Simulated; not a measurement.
**Run report: Ni$_{3}$Si, geometry relaxation (part 1 of 3)**

- system: Ni$_{3}$Si (slab, 12 atoms in the cell)
- method: DFT PBEsol, scalar-relativistic, plane waves, PAW, no spin polarisation

The structure derives from an entry of the Crystallography Open Database. The input holds or restrains some coordinates. It belongs to a series of runs on one base structure; here: clean slab, lower half held. Figures and captions count atoms from 1; the log counts them from 0 in places.

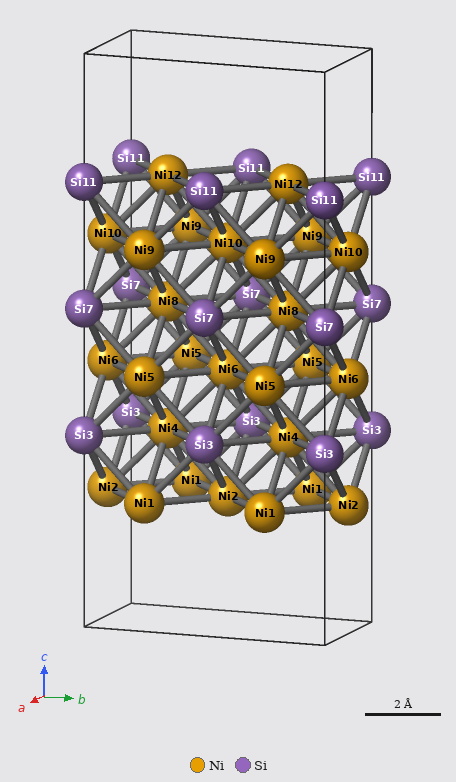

Figure 1. The starting structure (ball-and-stick view of the 1 × 2 repeat of the cell, with the vacuum cut short, seen slightly off an axis; atoms are numbered from 1 in the order of the input).

**Summary**

| quantity | value |
| --- | --- |
| outcome | converged under the restraints of the input |
| electrons treated | 174 |
| free energy | −54111.3830 eV |
| work function, top face | 4.47 eV |
| work function, bottom face | 5.12 eV |
| Fermi energy | 4.613 eV |
| gap on the k-point mesh | none (metallic) |
| final volume | 307.33 Å³ |
| work function (upper face) | 4.47 eV |
| largest force (length of the vector) at the end, held atoms and coordinates included | 0.839 eV/Å |
| hardware | 4 threads of Arm Neoverse V1, 24 GiB of memory available, shared host |
| wall time | 1.7 min (CPU time 6.9 min) |
| peak memory | 1.1 GiB |

Warnings of the run: the exchange-correlation potential is rough where the density is thin. The run has no spin polarisation, so a magnetic state may lie lower.

**Input**
```yaml
crystal:
  lattice:
    - [3.4612457561, 0.0, 0.0]
    - [0.0, 3.4612457561, 0.0]
    - [0.0, 0.0, 25.6531143902]
  atoms:
    - { symbol: Ni, position: [0.0, 0.5, 0.3313437843] }
    - { symbol: Ni, position: [0.5, 0.0, 0.3313437843] }
    - { symbol: Si, position: [0.0, 0.0, 0.3988062706] }
    - { symbol: Ni, position: [0.5, 0.5, 0.3988062706] }
    - { symbol: Ni, position: [0.0, 0.5, 0.4662687569] }
    - { symbol: Ni, position: [0.5, 0.0, 0.4662687569] }
    - { symbol: Si, position: [0.0, 0.0, 0.5337312431] }
    - { symbol: Ni, position: [0.5, 0.5, 0.5337312431] }
    - { symbol: Ni, position: [0.0, 0.5, 0.6011937294] }
    - { symbol: Ni, position: [0.5, 0.0, 0.6011937294] }
    - { symbol: Si, position: [0.0, 0.0, 0.6686562157] }
    - { symbol: Ni, position: [0.5, 0.5, 0.6686562157] }
basis:
  ecutwfc: 420
kpoints:
  mp_grid: { grid: [8, 8, 1] }
hamiltonian:
  xc: pbesol
scf:
  occupations: { method: gaussian, width: 0.1 }
output:
  forces: true
  eigenvalues: true
  write_density: true
  write_potential: true
  elf: true
  volumetric_format: npy
relax:
  adjacent_minimum: "off"
  f_tol: 0.03
  max_steps: 70
  constraints: [{ sites: [0, 1, 2, 3, 4, 5] }]
efield:
  axis: 3
  dipole_correction: true
  ramp_width: 0.04
```

Launch command:
```bash
dft run input.yaml --threads 4 --pin off --max-ram 10240MiB --backend cpu --events-out ev --progress --plain --runs-dir out
```

**What the program printed**
```
Engine: dft, aarch64-unknown-linux-gnu
Pseudopotentials: kind: paw
Pseudopotential: Ni, paw, valence charge 18, recommended cutoff 420 eV (normal), Ni.paw
Pseudopotential: Si, paw, valence charge 4, recommended cutoff 420 eV (normal), Si.paw
Functional definition: PBEsol
  exchange = pbesol_x
  correlation = pbesol_c
Crystal: 12 atoms, lattice volume = 307.330 Å³
Basis set: ecut = 420 eV, 5977 PW (Γ), exchange–correlation on 48×48×360 points (8 copies of the dense FFT grid, shifted against one another)
Bands: 105, of which v1, the nominal top of the filled ones, is band 87 counted from 1 (86 counted from 0)
Symmetry: 8 space group operations
Space group: P4mm (ITA 99), of the structure as read, at distance tolerance 6.7e-5 Å
k-points: 15 of 64
Non-local potential: Ni, projectors of the file, l = 0: 3, l = 1: 2, l = 2: 3, l = 3: 1
Non-local potential: Si, projectors of the file, l = 0: 2, l = 1: 2, l = 2: 2
PAW form: soft (Blöchl's): semilocal exchange-correlation on the pseudo side does not see the compensation charge
PAW frozen core: Ni, regenerated for the run's functional, and the local potential with it (the file was generated under x = pbe(κ = 0.804, μ = 0.2195149727645171), c = pbe(β = 0.06672455060314922))
PAW frozen core: Si, regenerated for the run's functional, and the local potential with it (the file was generated under x = pbe(κ = 0.804, μ = 0.2195149727645171), c = pbe(β = 0.06672455060314922))
PAW one-centre angular grid: Ni, 590 points (default); XC on 64 Gauss nodes
PAW one-centre angular grid: Si, 110 points (default); XC on 64 Gauss nodes
Initial density: superposition of atomic densities (neutral atoms: chi_scale 0, normalization atom), corrected by the library's trained network
Initial wavefunctions: pseudopotential atomic-orbital guess
Functional: x = pbesol(κ = 0.804, μ = 0.12345679012345678), c = pbesol(β = 0.046)
SCF iter   1: F=—  HF=-54111.360008 eV  |F-HF|=—  |Δ(HF+E_count)|=         —  Δρ=1.56e-2  dr2=1.20e0  ethr=1.77e-3  p=0.035 e·Å  D=2.08e-2 V/Å  ΔV_dip=-0.53 eV  dr2_dipole=3.08e-1  V_vac-E_F(+/−)=4.54/5.07 eV  ⟨swp⟩=9.3  Hψ=7703  notcnv=0  defer=39
efield: sawtooth ramp at fractional position 0.9800 (placed from the atoms, in the widest stretch of the axis that holds none; the zero of the levels goes with the place), width 0.0400; the density the first Hamiltonian is built on has a dipole p = 0.035 e·Å; the dipole correction subtracts the counter field D = 2.08e-2 V/Å, which shifts the + side's vacuum level by -0.53 eV against the − side's; the planar-averaged density in the ramp window peaks in size at 1.4e-5 e/Å³
preconditioner: auto → LDOS  [metal: Δε(μ)=0.008 eV  Ē_g=6.631 eV  σ=0.100 eV  W_gap=0.05  n_scr=72 (ndim 8)  ℏωp=21.4 eV  f_vac=0.540  D(μ)=13.39/eV (n_scr^D=126)  β→1.0]
SCF iter   2: F=—  HF=-54111.531823 eV  |F-HF|=—  |Δ(HF+E_count)|=   1.72e-1  Δρ=2.96e-2  dr2=1.50e0  ethr=6.91e-4  p=0.039 e·Å  D=2.32e-2 V/Å  ΔV_dip=-0.60 eV  dr2_dipole=2.11e-2  V_vac-E_F(+/−)=4.66/5.25 eV  ⟨swp⟩=3.1  Hψ=3248  notcnv=0  defer=155
SCF iter   3: F=—  HF=-54111.331482 eV  |F-HF|=—  |Δ(HF+E_count)|=   2.00e-1  Δρ=1.29e-2  dr2=2.80e-1  ethr=6.91e-4  p=0.036 e·Å  D=2.12e-2 V/Å  ΔV_dip=-0.54 eV  dr2_dipole=6.71e-4  V_vac-E_F(+/−)=4.64/5.18 eV  ⟨swp⟩=2.1  Hψ=2138  notcnv=0  defer=155
SCF iter   4: F=—  HF=-54111.287876 eV  |F-HF|=—  |Δ(HF+E_count)|=   4.36e-2  Δρ=2.49e-3  dr2=2.66e-2  ethr=1.61e-4  p=0.029 e·Å  D=1.73e-2 V/Å  ΔV_dip=-0.44 eV  dr2_dipole=8.62e-3  V_vac-E_F(+/−)=4.65/5.09 eV  ⟨swp⟩=2.0  Hψ=2296  notcnv=0  defer=155
SCF iter   5: F=—  HF=-54111.286229 eV  |F-HF|=—  |Δ(HF+E_count)|=   1.65e-3  Δρ=8.11e-4  dr2=2.47e-3  ethr=1.53e-5  p=0.029 e·Å  D=1.72e-2 V/Å  ΔV_dip=-0.44 eV  dr2_dipole=1.30e-4  V_vac-E_F(+/−)=4.66/5.10 eV  ⟨swp⟩=2.1  Hψ=2337  notcnv=0  defer=155
SCF iter   6: F=—  HF=-54111.286546 eV  |F-HF|=—  |Δ(HF+E_count)|=   3.17e-4  Δρ=3.91e-4  dr2=6.14e-4  ethr=1.42e-6  p=0.029 e·Å  D=1.72e-2 V/Å  ΔV_dip=-0.44 eV  dr2_dipole=1.74e-5  V_vac-E_F(+/−)=4.66/5.11 eV  ⟨swp⟩=2.3  Hψ=2519  notcnv=0  defer=155
SCF iter   7: F=—  HF=-54111.286620 eV  |F-HF|=—  |Δ(HF+E_count)|=   7.41e-5  Δρ=3.32e-4  dr2=2.94e-4  ethr=3.53e-7  p=0.029 e·Å  D=1.71e-2 V/Å  ΔV_dip=-0.44 eV  dr2_dipole=2.01e-5  V_vac-E_F(+/−)=4.67/5.11 eV  ⟨swp⟩=2.1  Hψ=1997  notcnv=0  defer=155
SCF iter   8: F=—  HF=-54111.286615 eV  |F-HF|=—  |Δ(HF+E_count)|=   5.17e-6  Δρ=1.84e-4  dr2=8.25e-5  ethr=1.69e-7  p=0.029 e·Å  D=1.70e-2 V/Å  ΔV_dip=-0.44 eV  dr2_dipole=2.94e-7  V_vac-E_F(+/−)=4.68/5.11 eV  ⟨swp⟩=2.0  Hψ=1656  notcnv=0  defer=155
SCF iter   9: F=-54111.286619 eV  HF=-54111.286621 eV  |F-HF|=2.74e-6  |Δ(HF+E_count)|=   6.62e-6  Δρ=5.76e-5  dr2=1.10e-5  ethr=1.29e-8  p=0.029 e·Å  D=1.69e-2 V/Å  ΔV_dip=-0.43 eV  dr2_dipole=2.11e-9  V_vac-E_F(+/−)=4.68/5.11 eV  ⟨swp⟩=23.6  Hψ=18045  notcnv=0
SCF 1 converged in 9 iterations: F = -54111.286619 eV  dr2 = 1.10e-5
  greatest PAW one-centre occupation: 1.001 electrons in one spin orbital (limit 2), on the Ni atom at site 0 (counted from 0), in its partial waves of l = 1
relax step   1: F+E_penalty+E_count = -54111.28661871 eV  Δ(F+E_penalty+E_count) = +0.000e0 eV  max|allowed force component| = 8.660e-1 eV/Å  Δτ_max = 0.0000 Å  (9 SCF iters, dr2 threshold 2.25e-5 eV, accepted)
Initial density: handed on by an earlier stage of this run
Initial wavefunctions: those handed on with the density
iter 1 solved again at ethr=5.28e-5 eV; its pass at ethr=3.10e-3 eV (dr2=9.18e-2 eV) is discarded
SCF iter   1: F=—  HF=-54111.330805 eV  |F-HF|=—  |Δ(HF+E_count)|=         —  Δρ=2.22e-3  dr2=9.01e-2  ethr=5.28e-5  p=0.029 e·Å  D=1.69e-2 V/Å  ΔV_dip=-0.43 eV  dr2_dipole=4.62e-2  V_vac-E_F(+/−)=4.67/5.11 eV  ⟨swp⟩=2.0  Hψ=4067  notcnv=0  defer=155
efield: sawtooth ramp at fractional position 0.9800 (handed on by an earlier solve), width 0.0400; the density the first Hamiltonian is built on has a dipole p = 0.029 e·Å; the dipole correction subtracts the counter field D = 1.69e-2 V/Å, which shifts the + side's vacuum level by -0.43 eV against the − side's; the planar-averaged density in the ramp window peaks in size at 1.0e-5 e/Å³
preconditioner: auto → LDOS  [metal: Δε(μ)=0.007 eV  Ē_g=6.653 eV  σ=0.100 eV  W_gap=0.04  n_scr=72 (ndim 8)  ℏωp=21.4 eV  f_vac=0.540  D(μ)=13.57/eV (n_scr^D=126)  β→1.0]
SCF iter   2: F=—  HF=-54111.328984 eV  |F-HF|=—  |Δ(HF+E_count)|=   1.82e-3  Δρ=1.88e-3  dr2=8.55e-3  ethr=5.18e-5  p=0.032 e·Å  D=1.86e-2 V/Å  ΔV_dip=-0.48 eV  dr2_dipole=3.23e-4  V_vac-E_F(+/−)=4.64/5.12 eV  ⟨swp⟩=1.9  Hψ=1737  notcnv=0  defer=155
SCF iter   3: F=—  HF=-54111.329302 eV  |F-HF|=—  |Δ(HF+E_count)|=   3.18e-4  Δρ=1.53e-3  dr2=6.61e-3  ethr=4.91e-6  p=0.031 e·Å  D=1.82e-2 V/Å  ΔV_dip=-0.47 eV  dr2_dipole=5.80e-4  V_vac-E_F(+/−)=4.65/5.12 eV  ⟨swp⟩=2.7  Hψ=2823  notcnv=0  defer=155
SCF iter   4: F=—  HF=-54111.329143 eV  |F-HF|=—  |Δ(HF+E_count)|=   1.59e-4  Δρ=1.89e-4  dr2=1.99e-4  ethr=3.80e-6  p=0.031 e·Å  D=1.85e-2 V/Å  ΔV_dip=-0.47 eV  dr2_dipole=9.30e-5  V_vac-E_F(+/−)=4.64/5.12 eV  ⟨swp⟩=2.0  Hψ=1960  notcnv=0  defer=155
SCF iter   5: F=—  HF=-54111.329273 eV  |F-HF|=—  |Δ(HF+E_count)|=   1.30e-4  Δρ=1.05e-4  dr2=5.40e-5  ethr=1.14e-7  p=0.032 e·Å  D=1.87e-2 V/Å  ΔV_dip=-0.48 eV  dr2_dipole=2.05e-5  V_vac-E_F(+/−)=4.64/5.12 eV  ⟨swp⟩=2.6  Hψ=2355  notcnv=0  defer=155
SCF iter   6: F=-54111.329288 eV  HF=-54111.329307 eV  |F-HF|=1.86e-5  |Δ(HF+E_count)|=   3.39e-5  Δρ=5.14e-5  dr2=1.74e-5  ethr=2.69e-8  p=0.032 e·Å  D=1.88e-2 V/Å  ΔV_dip=-0.48 eV  dr2_dipole=7.54e-6  V_vac-E_F(+/−)=4.63/5.12 eV  ⟨swp⟩=21.9  Hψ=18376  notcnv=0
SCF 2 converged in 6 iterations: F = -54111.329288 eV  dr2 = 1.74e-5
  greatest PAW one-centre occupation: 1.001 electrons in one spin orbital (limit 2), on the Ni atom at site 11 (counted from 0), in its partial waves of l = 1
relax step   2: F+E_penalty+E_count = -54111.32928837 eV  Δ(F+E_penalty+E_count) = -4.267e-2 eV  max|allowed force component| = 6.625e-1 eV/Å  Δτ_max = 0.0402 Å  (6 SCF iters, dr2 threshold 4.69e-5 eV, accepted)
iter 1 solved again at ethr=2.31e-4 eV; its pass at ethr=3.10e-3 eV (dr2=4.02e-1 eV) is discarded
SCF iter   1: F=—  HF=-54111.397057 eV  |F-HF|=—  |Δ(HF+E_count)|=         —  Δρ=6.74e-3  dr2=3.86e-1  ethr=2.31e-4  p=0.032 e·Å  D=1.88e-2 V/Å  ΔV_dip=-0.48 eV  dr2_dipole=1.24e-1  V_vac-E_F(+/−)=4.62/5.10 eV  ⟨swp⟩=2.0  Hψ=5519  notcnv=0  defer=149
efield: sawtooth ramp at fractional position 0.9800 (handed on by an earlier solve), width 0.0400; the density the first Hamiltonian is built on has a dipole p = 0.032 e·Å; the dipole correction subtracts the counter field D = 1.88e-2 V/Å, which shifts the + side's vacuum level by -0.48 eV against the − side's; the planar-averaged density in the ramp window peaks in size at 9.0e-6 e/Å³
preconditioner: auto → LDOS  [metal: Δε(μ)=0.077 eV  Ē_g=6.711 eV  σ=0.100 eV  W_gap=0.37  n_scr=72 (ndim 8)  ℏωp=21.4 eV  f_vac=0.542  D(μ)=8.51/eV (n_scr^D=62)  β→1.0]
SCF iter   2: F=—  HF=-54111.400871 eV  |F-HF|=—  |Δ(HF+E_count)|=   3.81e-3  Δρ=9.70e-3  dr2=2.86e-1  ethr=2.22e-4  p=0.049 e·Å  D=2.91e-2 V/Å  ΔV_dip=-0.75 eV  dr2_dipole=8.27e-5  V_vac-E_F(+/−)=4.38/5.12 eV  ⟨swp⟩=2.1  Hψ=2309  notcnv=0  defer=149
SCF iter   3: F=—  HF=-54111.375424 eV  |F-HF|=—  |Δ(HF+E_count)|=   2.54e-2  Δρ=1.71e-3  dr2=6.89e-3  ethr=1.64e-4  p=0.042 e·Å  D=2.50e-2 V/Å  ΔV_dip=-0.64 eV  dr2_dipole=1.27e-4  V_vac-E_F(+/−)=4.48/5.12 eV  ⟨swp⟩=2.0  Hψ=2240  notcnv=0  defer=149
SCF iter   4: F=—  HF=-54111.375746 eV  |F-HF|=—  |Δ(HF+E_count)|=   3.22e-4  Δρ=9.75e-4  dr2=3.40e-3  ethr=3.96e-6  p=0.043 e·Å  D=2.56e-2 V/Å  ΔV_dip=-0.66 eV  dr2_dipole=1.03e-3  V_vac-E_F(+/−)=4.46/5.12 eV  ⟨swp⟩=2.9  Hψ=2857  notcnv=0  defer=149
SCF iter   5: F=—  HF=-54111.375933 eV  |F-HF|=—  |Δ(HF+E_count)|=   1.87e-4  Δρ=5.58e-4  dr2=1.29e-3  ethr=1.96e-6  p=0.044 e·Å  D=2.60e-2 V/Å  ΔV_dip=-0.67 eV  dr2_dipole=3.84e-4  V_vac-E_F(+/−)=4.45/5.12 eV  ⟨swp⟩=1.9  Hψ=1621  notcnv=0  defer=149
SCF iter   6: F=—  HF=-54111.376052 eV  |F-HF|=—  |Δ(HF+E_count)|=   1.19e-4  Δρ=2.02e-4  dr2=2.01e-4  ethr=7.40e-7  p=0.045 e·Å  D=2.63e-2 V/Å  ΔV_dip=-0.67 eV  dr2_dipole=5.93e-5  V_vac-E_F(+/−)=4.45/5.12 eV  ⟨swp⟩=1.7  Hψ=1508  notcnv=0  defer=149
SCF iter   7: F=—  HF=-54111.376114 eV  |F-HF|=—  |Δ(HF+E_count)|=   6.17e-5  Δρ=1.10e-4  dr2=4.98e-5  ethr=1.16e-7  p=0.045 e·Å  D=2.65e-2 V/Å  ΔV_dip=-0.68 eV  dr2_dipole=6.27e-6  V_vac-E_F(+/−)=4.44/5.12 eV  ⟨swp⟩=2.0  Hψ=1843  notcnv=0  defer=149
SCF iter   8: F=-54111.376107 eV  HF=-54111.376120 eV  |F-HF|=1.32e-5  |Δ(HF+E_count)|=   6.27e-6  Δρ=6.41e-5  dr2=1.95e-5  ethr=1.58e-8  p=0.045 e·Å  D=2.66e-2 V/Å  ΔV_dip=-0.68 eV  dr2_dipole=2.95e-6  V_vac-E_F(+/−)=4.44/5.12 eV  ⟨swp⟩=22.6  Hψ=18351  notcnv=0
SCF 3 converged in 8 iterations: F = -54111.376107 eV  dr2 = 1.95e-5
relax step   3: F+E_penalty+E_count = -54111.37610703 eV  Δ(F+E_penalty+E_count) = -4.682e-2 eV  max|allowed force component| = 3.123e-1 eV/Å  Δτ_max = 0.1313 Å  (8 SCF iters, dr2 threshold 2.74e-5 eV, accepted)
```
